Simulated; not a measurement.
The structure in question:

```
In Ni S
1.0
     5.43684    0.00000    0.00000
    -2.71842    4.70845    0.00000
     0.00000    0.00000   13.64511
In Ni S
6 9 6
Direct
  0.66667 0.33333 0.83333
  0.00000 0.00000 0.00000
  0.33333 0.66667 0.16667
  0.66667 0.33333 0.33333
  0.00000 0.00000 0.50000
  0.33333 0.66667 0.66667
  0.66667 0.83333 0.83333
  0.16667 0.83333 0.83333
  0.16667 0.33333 0.83333
  0.33333 0.16667 0.16667
  0.83333 0.16667 0.16667
  0.83333 0.66667 0.16667
  0.00000 0.50000 0.50000
  0.50000 0.50000 0.50000
  0.50000 0.00000 0.50000
  0.00000 0.00000 0.72369
  0.33333 0.66667 0.94298
  0.66667 0.33333 0.05702
  0.00000 0.00000 0.27631
  0.33333 0.66667 0.39035
  0.66667 0.33333 0.60965
```

Give a crystallographic description of this input.

Composition: In2Ni3S2. The lattice is rhombohedral (trigonal R) and the space group R-3m (No. 166). It has 21 atoms to the cell (6 In, 9 Ni, 6 S).

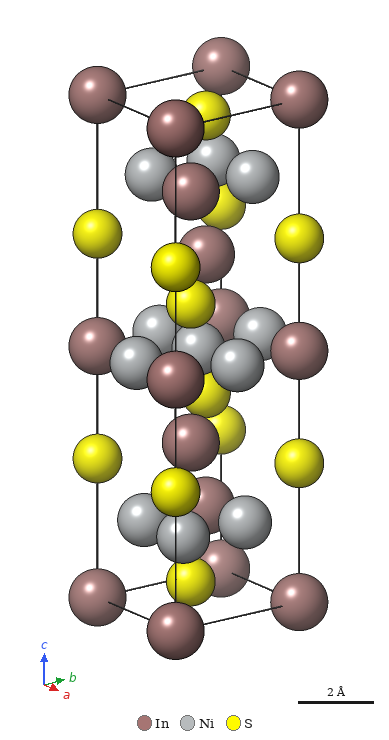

This spheres-only model is shown slightly off an axis. One conventional unit cell is outlined, and atoms on its boundary appear in each equivalent place. Colours: indium brown, nickel light grey, sulfur yellow.

The structure comes from a structure listed in the Materials Project. The geometry is the end of a relaxation with the program, DFT PBE, scalar-relativistic, plane waves, PAW.

Cost: the PBE cell relaxation behind this (7 atoms in its input) took 4 min of wall time on 2 threads of Arm Neoverse V1, with a peak memory of 1.1 GiB. Launch command: `dft run input.yaml --threads 2 --pin off --max-ram 5120MiB --backend cpu --events-out ev --progress --plain --runs-dir out`. The host was shared, so the time is rough. The program was a development build.
